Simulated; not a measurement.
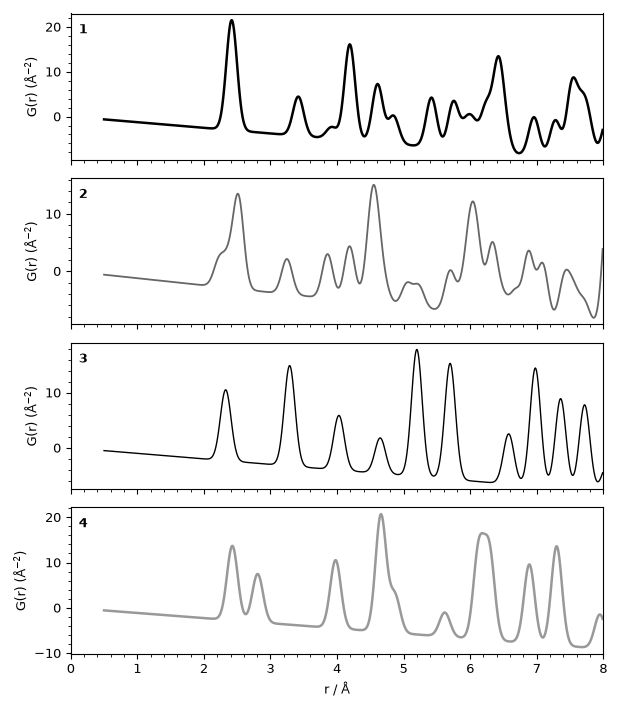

Computed X-ray G(r), with each pair weighted by the product of the atomic numbers (X-ray weights at Q = 0) and a uniform peak width σ = 0.08 Å. There is no Q-range truncation.

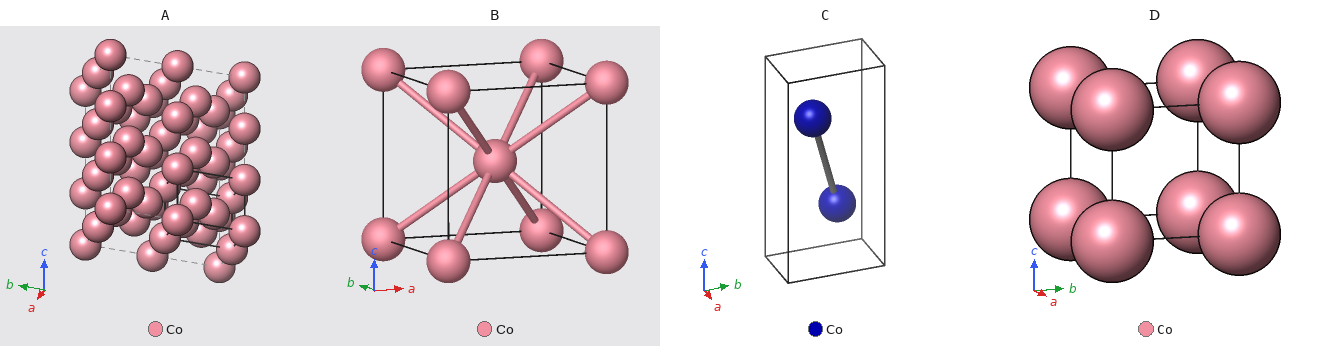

Candidate structures:

A. Co, a = 3.859 Å, b = 3.859 Å, c = 2.366 Å, α = 90.00°, β = 90.00°, γ = 120.00°, P6/mmm

B. Co, a = 2.812 Å, b = 2.812 Å, c = 2.812 Å, α = 90.00°, β = 90.00°, γ = 90.00°, Im-3m

C. Co, a = 2.427 Å, b = 2.427 Å, c = 3.923 Å, α = 90.00°, β = 90.00°, γ = 120.00°, P6_3/mmc

D. Co, a = 2.327 Å, b = 2.327 Å, c = 2.327 Å, α = 90.00°, β = 90.00°, γ = 90.00°, Pm-3m

Origins: A, the input geometry of an electronic-structure calculation (not necessarily at equilibrium); the starting structure was generated, so it need not be a known form of this composition; B, the geometry relaxed with DFT, PBE, plane waves (420 eV) with PAW, scalar-relativistic; the starting structure was generated, so it need not be a known form of this composition; C, the end point of a relaxation with DFT, LDA (PW92), plane waves (420 eV) with PAW, scalar-relativistic; D, the geometry relaxed with DFT, r2SCAN, plane waves (500 eV) with PAW, scalar-relativistic; the starting structure was generated, so it need not be a known form of this composition.

Match each curve to its structure.

curve 1 is C (Co, first clear peaks at 2.42 Å (Co–Co) and 3.42 Å (Co–Co)); curve 2 is A (Co, first clear peaks at 2.51 Å (Co–Co) and 3.25 Å (Co–Co)); curve 3 is D (Co, first clear peaks at 2.33 Å (Co–Co) and 3.29 Å (Co–Co)); curve 4 is B (Co, first clear peaks at 2.43 Å (Co–Co) and 2.81 Å (Co–Co)).

Timing: 4 timed runs behind this took 23 to 76 s of wall time each, on 1 to 4 threads of Intel Xeon Platinum 8259CL (Skylake/Cascade Lake), where recorded. Of these: PBE relaxation, 23 s on one thread; r2SCAN relaxation, 76 s on one thread. Launch command of the longest: `dft run input.yaml --threads 1 --pin off --max-ram 3584MiB --backend cpu --events-out ev --progress --plain --runs-dir out`. This isn't a like-for-like benchmark. Some hosts were shared, and the program was a development build.
